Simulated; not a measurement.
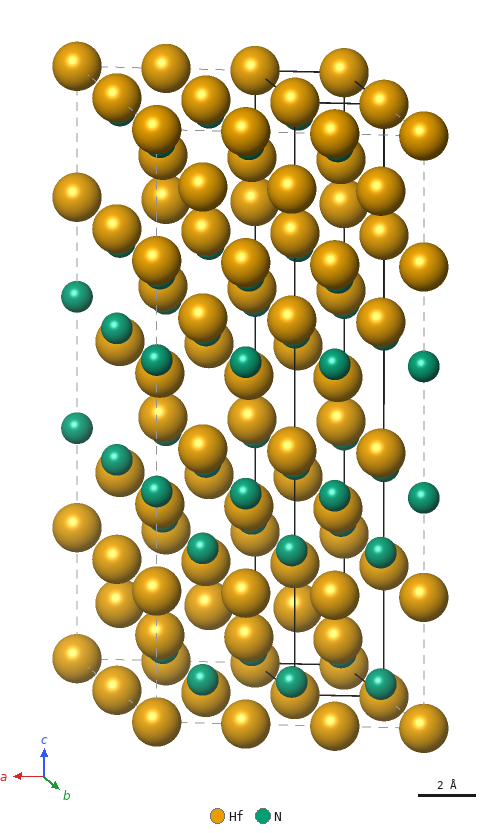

A spheres-only rendering, viewed from a general direction. The picture spans 3×2×1 cells, one conventional unit cell being drawn with solid lines. Cell: a = 3.169 Å, b = 3.169 Å, c = 22.928 Å, α = 90.00°, β = 90.00°, γ = 120.00°.

- It has the composition Hf3N2.
- The lattice is rhombohedral (trigonal R) and the space group R-3m (No. 166).
- Cell content 9 Hf, 6 N; Z = 3.

Origin of the cell: a structure listed in the Materials Project. The geometry was optimised with the program, DFT LDA, scalar-relativistic, plane waves, PAW.

The LDA cell relaxation behind this (5 atoms in its input) needed 5.3 min of wall time on one thread of Arm Neoverse V2, with a peak memory of 0.71 GiB. The host was shared with other jobs. The program was a development build.
